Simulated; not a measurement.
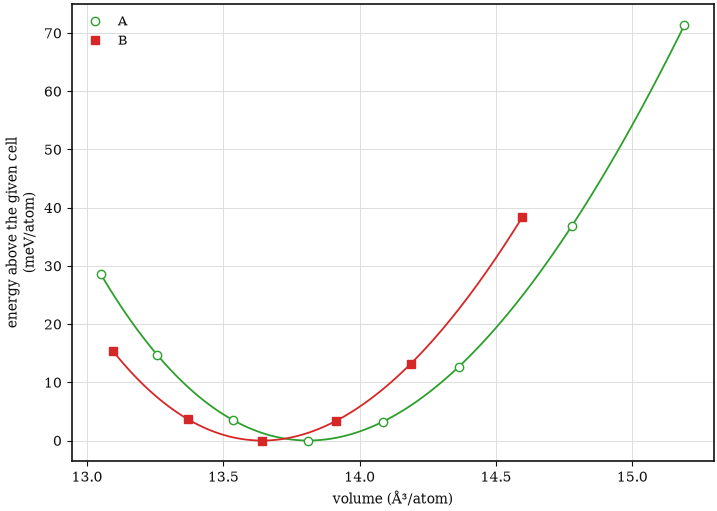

The figure compares two calculations of the energy against volume, each curve from its own zero. The first is for LaB₂Rh₃, space group P6/mmm (No. 191).

The cell holds 6 atoms.

Method: plane-wave density functional theory, PAW datasets, Gaussian smearing 0.05 eV: equation of state, the given cell scaled in volume with shape and atoms relaxed at each volume (as far as symmetry leaves them free); third-order Birch-Murnaghan fit. Level: r2SCAN, no spin polarisation.

```
    setting   value
    PAW set  soft_2
wave cutoff  500 eV
     k mesh  6×6×10
```

In the second, the level changes from r2SCAN to PBE, each curve being scaled from that level's own relaxed cell. The second calculation uses wave cutoff 420.0 eV.

**Which of A and B is the second calculation, and what did the change do?**

A. The equilibrium volume rises from 13.64 to 13.81 Å³/atom (+1.2 %) and the bulk modulus falls from 208 to 197 GPa (−5.3 %).

V0 and the bulk modulus come from third-order Birch–Murnaghan fits.

Run times: 14 of the runs behind this (inputs of 6 atoms) took 6.6 to 36 s of wall time each (median 13 s), on 4 threads of Arm Neoverse V1 or Arm Neoverse V2. The hosts were shared, so the times are rough. The program was a development build.
